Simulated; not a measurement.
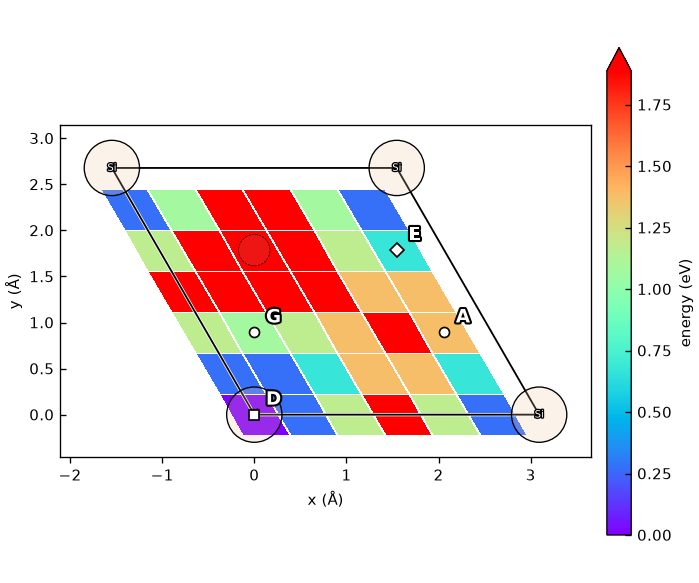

F on a SiC(001) slab cut from the P6_3mc phase, its upper half relaxed before the scan (8 atoms of substrate and one adsorbate in a 1 × 1 cell). F is moved over the surface cell; relaxed at each place: the height of the adsorbate's atoms; substrate rigid; the origin of the map has the adsorbate above Si8. Places are given modulo a cell vector. The map is drawn in real space over the plane of the surface. The scan uses a 6 × 6 grid; 10 points were computed and 26 follow by symmetry. Energies are in eV, from the lowest grid point. At some places the adsorbate sinks to or below the level of the top layer. With one adsorbate in each 1 × 1 cell, its nearest image is 3.1 Å away, so neighbouring adsorbates interact. These are results of DFT PBE, scalar-relativistic, plane waves, PAW, not measurements. Settings: cutoff 420 eV, k-mesh 9×9×1, gaussian smearing 0.05 eV, spin-polarised.

Drawn: one coloured cell a grid point, labelled circles for the atoms of the top layer and small ones for the second layer, the outline of one cell of the plane, one colour for all values above the top of the scale, lettered points.

Question: Is E the lowest point of the computed grid?

Answer: No. E lies 0.67 eV above the lowest grid point, which is at the top site over a surface Si atom, (0/6, 0/6) of the cell vectors.

Question: Rank the lettered points by energy, lowest first.

Answer: D (0.00 eV), E (0.67 eV), G (1.08 eV), A (1.38 eV).

PAW datasets: the set soft_1.

A run of the calculation behind this (9 atoms in its input) took 35 min of wall time on one thread of Arm Neoverse V2. The command was `dft run input.yaml --threads 1 --pin off --max-ram 3072MiB --backend cpu --events-out ev --progress --plain --runs-dir out`. The host was shared, and the program was a development build.
